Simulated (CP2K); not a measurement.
**ZrS2: single-point calculation**

The run: single-point calculation of ZrS2 (P-3m1, 3 atoms in the cell). Method and program: DFT, PBE, Gaussian and plane waves, basis SZV-MOLOPT-SR-GTH, GTH potentials (CP2K 2026.2).

The structure derives from a Materials Project entry. The geometry comes from this level: r2scan-rvv10.

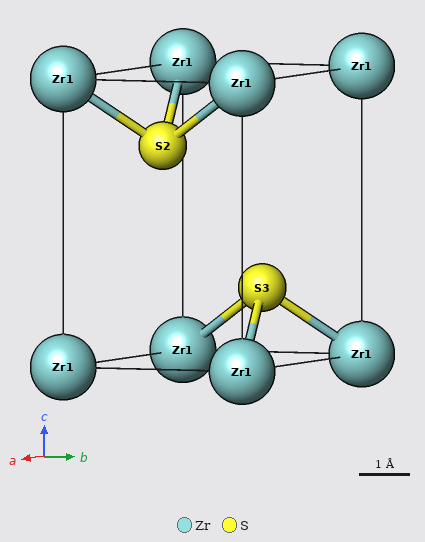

*The input geometry (ball-and-stick view of the cell of the calculation, seen at an oblique angle; atoms are numbered from 1 in the order of the input).*

### Results in brief

| quantity | value |
| --- | --- |
| outcome | converged |
| space group (tolerance 0.01 Å) | P-3m1 (164) |
| electrons treated | 24 |
| free energy | −1832.2574 eV |
| band gap | 0.53 eV |
| pressure | −8.40 GPa |
| largest force (length of the vector) | 1.549 eV/Å |
| hardware | 2 threads of Arm Neoverse V2, 128 GiB of memory available, shared host |
| wall time | 4.3 s (CPU time 7.8 s) |
| peak memory | 0.23 GiB |

The cell is under a tension of 8.4 GPa at this level, so it is not at its volume of zero pressure.

### Input
```
&GLOBAL
 PROJECT run
 RUN_TYPE ENERGY_FORCE
 PRINT_LEVEL LOW
&END GLOBAL
&FORCE_EVAL
 METHOD QS
 STRESS_TENSOR ANALYTICAL
 &DFT
  BASIS_SET_FILE_NAME BASIS_MOLOPT
  POTENTIAL_FILE_NAME GTH_POTENTIALS
  &QS
   EXTRAPOLATION USE_GUESS
  &END QS
  &MGRID
   CUTOFF 350
   REL_CUTOFF 50
  &END MGRID
  &XC
   &XC_FUNCTIONAL PBE
   &END XC_FUNCTIONAL
  &END XC
  &KPOINTS
   SCHEME MONKHORST-PACK 5 5 3
   SYMMETRY F
   FULL_GRID F
  &END KPOINTS
  &SCF
   ADDED_MOS 9
   EPS_SCF 1e-6
   MAX_SCF 80
   &DIAGONALIZATION
   &END DIAGONALIZATION
   &MIXING
    METHOD BROYDEN_MIXING
    ALPHA 0.3
   &END MIXING
   &SMEAR
    METHOD FERMI_DIRAC
    ELECTRONIC_TEMPERATURE [K] 232
   &END SMEAR
   &PRINT
    &ITERATION_INFO
    &END ITERATION_INFO
   &END PRINT
  &END SCF
  &PRINT
   &BAND_STRUCTURE
    FILE_NAME bands.bs
    ADDED_MOS 6
    &KPOINT_SET
     UNITS B_VECTOR
     SPECIAL_POINT 0.00000000 0.00000000 0.00000000
     NPOINTS 0
    &END KPOINT_SET
    &KPOINT_SET
     UNITS B_VECTOR
     SPECIAL_POINT 0.50000000 0.00000000 0.00000000
     NPOINTS 0
    &END KPOINT_SET
    &KPOINT_SET
     UNITS B_VECTOR
     SPECIAL_POINT 0.33333333 0.33333333 0.00000000
     NPOINTS 0
    &END KPOINT_SET
    &KPOINT_SET
     UNITS B_VECTOR
     SPECIAL_POINT 0.00000000 0.00000000 0.50000000
     NPOINTS 0
    &END KPOINT_SET
    &KPOINT_SET
     UNITS B_VECTOR
     SPECIAL_POINT 0.50000000 0.00000000 0.50000000
     NPOINTS 0
    &END KPOINT_SET
    &KPOINT_SET
     UNITS B_VECTOR
     SPECIAL_POINT 0.33333333 0.33333333 0.50000000
     NPOINTS 0
    &END KPOINT_SET
    &KPOINT_SET
     UNITS B_VECTOR
     SPECIAL_POINT -0.08854200 0.04166700 0.00000000
     NPOINTS 0
    &END KPOINT_SET
    &KPOINT_SET
     UNITS B_VECTOR
     SPECIAL_POINT 0.00000000 0.50000000 0.50000000
     NPOINTS 0
    &END KPOINT_SET
   &END BAND_STRUCTURE
  &END PRINT
 &END DFT
 &SUBSYS
  &CELL
   A 3.67436193 0.00000000 0.00000000
   B -1.83718096 3.18209077 0.00000000
   C 0.00000000 0.00000000 5.85713580
  &END CELL
  &COORD
   SCALED
   Zr -0.00000000 -0.00000000 0.00000000
   S 0.66666667 0.33333333 0.75376482
   S 0.33333333 0.66666667 0.24623518
  &END COORD
  &KIND Zr
   BASIS_SET SZV-MOLOPT-SR-GTH
   POTENTIAL GTH-PBE
  &END KIND
  &KIND S
   BASIS_SET SZV-MOLOPT-SR-GTH
   POTENTIAL GTH-PBE
  &END KIND
 &END SUBSYS
 &PRINT
  &STRESS_TENSOR
  &END STRESS_TENSOR
  &FORCES
  &END FORCES
 &END PRINT
&END FORCE_EVAL
```

Launched with:
```bash
cp2k.psmp -i run.inp
```

### Log
```
CP2K| version string:                                       CP2K version 2026.2
 CP2K|            -lib tblite libvori libbqb
 CP2K| Input file name                                                   run.inp

 GLOBAL| Force Environment number                                              1
 GLOBAL| Cholesky decomposition library                                ScaLAPACK
 GLOBAL| Direct generalized diagonalization requested                          F
 GLOBAL| Matrix multiplication library                                 ScaLAPACK

 GENERATE|  Preliminary Number of Bonds generated:                             0
 GENERATE|  Achieved consistency in connectivity generation.

 *******************************************************************************
 *******************************************************************************
 **                                                                           **
 **     #####                         ##              ##                      **
 **    ##   ##            ##          ##              ##                      **
 **   ##     ##                       ##            ######                    **
 **   ##     ##  ##   ##  ##   #####  ##  ##   ####   ##    #####    #####    **
 **   ##     ##  ##   ##  ##  ##      ## ##   ##      ##   ##   ##  ##   ##   **
 **   ##  ## ##  ##   ##  ##  ##      ####     ###    ##   ######   ######    **
 **    ##  ###   ##   ##  ##  ##      ## ##      ##   ##   ##       ##        **
 **     #######   #####   ##   #####  ##  ##  ####    ##    #####   ##        **
 **           ##                                                    ##        **
 **                                                                           **
 **                                                ... make the atoms dance   **
 **                                                                           **
 **                      J. Chem. Phys. 152, 194103 (2020)                    **
 **                                                                           **
 *******************************************************************************

 *** available. The full set of unoccupied MOs will be used. Use           ***
 *** 'ADDED_MOS -1' to always use all available MOs and to get rid of this ***
 *** warning.                                                              ***

 TOTAL NUMBERS AND MAXIMUM NUMBERS

  Total number of            - Atomic kinds:                                   2
                             - Atoms:                                          3
                             - Shell sets:                                     3
                             - Shells:                                         8
                             - Primitive Cartesian functions:                 15
                             - Cartesian basis functions:                     19
                             - Spherical basis functions:                     18

  Maximum angular momentum of- Orbital basis functions:                        2
                             - Local part of the GTH pseudopotential:          2
                             - Non-local part of the GTH pseudopotential:      4

 SCF PARAMETERS         Density guess:                                    ATOMIC
                        --------------------------------------------------------
                        max_scf:                                              80
                        max_scf_history:                                       0
                        max_diis:                                              4
                        --------------------------------------------------------
                        eps_scf:                                        1.00E-06
                        eps_scf_history:                                0.00E+00
                        eps_diis:                                       1.00E-01
                        eps_eigval:                                     1.00E-05
                        --------------------------------------------------------
                        level_shift [a.u.]:                             0.000000
                        added MOs                                         6    0
                        --------------------------------------------------------
                        Mixing method:                            BROYDEN_MIXING
                                                charge density mixing in g-space
                        --------------------------------------------------------
                        Smear method:                                FERMI_DIRAC
                        Electronic temperature [K]:                        232.0
                        Electronic temperature [a.u.]:                  7.35E-04
                        Accuracy threshold:                             1.00E-10
                        --------------------------------------------------------
                        No outer SCF

 Extrapolation method: initial_guess

 Number of electrons:                                                         24
 Number of occupied orbitals:                                                 12
 Number of molecular orbitals:                                                18

 Number of orbital functions:                                                 18
 Number of independent orbital functions:                                     18

 SCF WAVEFUNCTION OPTIMIZATION

  ------------------------------------------------------------------------------
     1 NoMix/Diag. 0.30E+00    0.2     1.27287167       -67.2558043507 -6.73E+01
     2 Broy./Diag. 0.30E+00    0.3     0.31195846       -67.0012452832  2.55E-01
     3 Broy./Diag. 0.30E+00    0.3     0.05680026       -67.4462046532 -4.45E-01
     4 Broy./Diag. 0.30E+00    0.3     0.05157779       -67.3468795532  9.93E-02
     5 Broy./Diag. 0.30E+00    0.3     0.03068923       -67.2885798152  5.83E-02
     6 Broy./Diag. 0.30E+00    0.3     0.00069089       -67.3290135796 -4.04E-02
     7 Broy./Diag. 0.30E+00    0.3     0.00031033       -67.3334414219 -4.43E-03
     8 Broy./Diag. 0.30E+00    0.3     0.00000907       -67.3337714502 -3.30E-04
     9 Broy./Diag. 0.30E+00    0.3     0.00003085       -67.3343156013 -5.44E-04
    10 Broy./Diag. 0.30E+00    0.3     0.00000227       -67.3342953824  2.02E-05
    11 Broy./Diag. 0.30E+00    0.3     0.00000309       -67.3342299923  6.54E-05
    12 Broy./Diag. 0.30E+00    0.3     0.00000011       -67.3342224772  7.52E-06

  *** SCF run converged in    12 steps ***

  Electronic density on regular grids:        -23.9999999978        0.0000000022
  Core density on regular grids:               23.9999999978       -0.0000000022
  Total charge density on r-space grids:       -0.0000000001
  Total charge density g-space grids:          -0.0000000001

  Overlap energy of the core charge distribution:               0.00000000000130
  Self energy of the core charge distribution:               -134.78814974727553
  Core Hamiltonian energy:                                     32.62518417708647
  Hartree energy:                                              45.74916796229234
  Exchange-correlation energy:                                -10.92042486910165
  Electronic entropic energy:                                  -0.00000000015726
  Fermi energy:                                                 0.30223518187742

  Total energy:                                               -67.33422247715430
  Total energy (extrapolated to T->0):                        -67.33422247707567

 KPOINTS| Band Structure Calculation
 KPOINTS| Number of k-point sets                                               8
 KPOINTS| Number of added MOs/bands                                            6
 KPOINTS| Number of k-points in set    1                                       1
 KPOINTS| In units of b-vector [2pi/Bohr]
 KPOINTS| Special point     1 not specifi     0.000000     0.000000     0.000000
 KPOINTS| Time for k-point line                                            0.001
 KPOINTS| Number of k-points in set    2                                       1
 KPOINTS| In units of b-vector [2pi/Bohr]
 KPOINTS| Special point     1 not specifi     0.500000     0.000000     0.000000
 KPOINTS| Time for k-point line                                            0.001
 KPOINTS| Number of k-points in set    3                                       1
 KPOINTS| In units of b-vector [2pi/Bohr]
 KPOINTS| Special point     1 not specifi     0.333333     0.333333     0.000000
 KPOINTS| Time for k-point line                                            0.001
 KPOINTS| Number of k-points in set    4                                       1
 KPOINTS| In units of b-vector [2pi/Bohr]
 KPOINTS| Special point     1 not specifi     0.000000     0.000000     0.500000
 KPOINTS| Time for k-point line                                            0.001
 KPOINTS| Number of k-points in set    5                                       1
 KPOINTS| In units of b-vector [2pi/Bohr]
 KPOINTS| Special point     1 not specifi     0.500000     0.000000     0.500000
 KPOINTS| Time for k-point line                                            0.001
 KPOINTS| Number of k-points in set    6                                       1
 KPOINTS| In units of b-vector [2pi/Bohr]
 KPOINTS| Special point     1 not specifi     0.333333     0.333333     0.500000
 KPOINTS| Time for k-point line                                            0.001
 KPOINTS| Number of k-points in set    7                                       1
 KPOINTS| In units of b-vector [2pi/Bohr]
 KPOINTS| Special point     1 not specifi    -0.088542     0.041667     0.000000
 KPOINTS| Time for k-point line                                            0.001
 KPOINTS| Number of k-points in set    8                                       1
 KPOINTS| In units of b-vector [2pi/Bohr]
 KPOINTS| Special point     1 not specifi     0.000000     0.500000     0.500000
 KPOINTS| Time for k-point line                                            0.001

 ENERGY| Total FORCE_EVAL ( QS ) energy [hartree]            -67.334219104217809

 FORCES| Atomic forces [hartree/bohr]
 FORCES|   Atom     x               y               z               |f|
 FORCES|      1  6.31904071E-15  4.11064417E-09 -7.22025284E-10   4.17357353E-09
 FORCES|      2 -4.95995856E-09 -8.97788262E-10  3.01255787E-02   3.01255787E-02
 FORCES|      3  4.95995849E-09 -3.21284867E-09 -3.01255780E-02   3.01255780E-02
 FORCES| Sum     6.25347852E-15  7.23591979E-15 -1.07979597E-13
 FORCES| Total atomic force                                       1.08402297E-13

 STRESS| Analytical stress tensor [bar]
 STRESS|                        x                   y                   z
 STRESS|      x       -8.35019380506E+04  -1.77782310409E-01   1.80316442787E-02
 STRESS|      y       -1.77782310409E-01  -8.35021910231E+04  -2.35022903968E-02
 STRESS|      z        1.80316442787E-02  -2.35022903968E-02  -8.49224707220E+04
 STRESS| 1/3 Trace                                            -8.39755332652E+04
 STRESS| Determinant                                          -5.92129976219E+14

 STRESS| Eigenvectors and eigenvalues of the analytical stress tensor [bar]
 STRESS|                        1                   2                   3
 STRESS| Eigenvalues  -8.49224707226E+04  -8.35022827232E+04  -8.35018463499E+04
 STRESS|      x          -0.000012691509      0.458412256080      0.888739671284
 STRESS|      y           0.000016546061      0.888739671330     -0.458412255868
 STRESS|      z           0.999999999783     -0.000008887197      0.000018864364
```

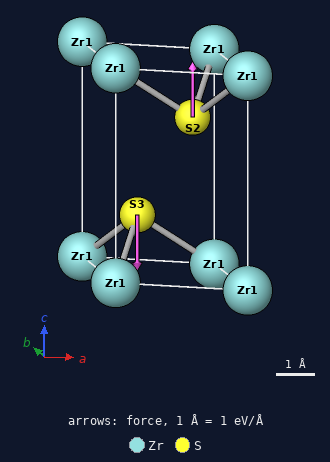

*Forces on the atoms as pink arrows (ball-and-stick view of the cell of the calculation, seen slightly off an axis; atoms are numbered from 1 in the order of the input).*

The largest act on S2, S3 (1.55 eV/Å). The geometry is not a stationary point of this energy.
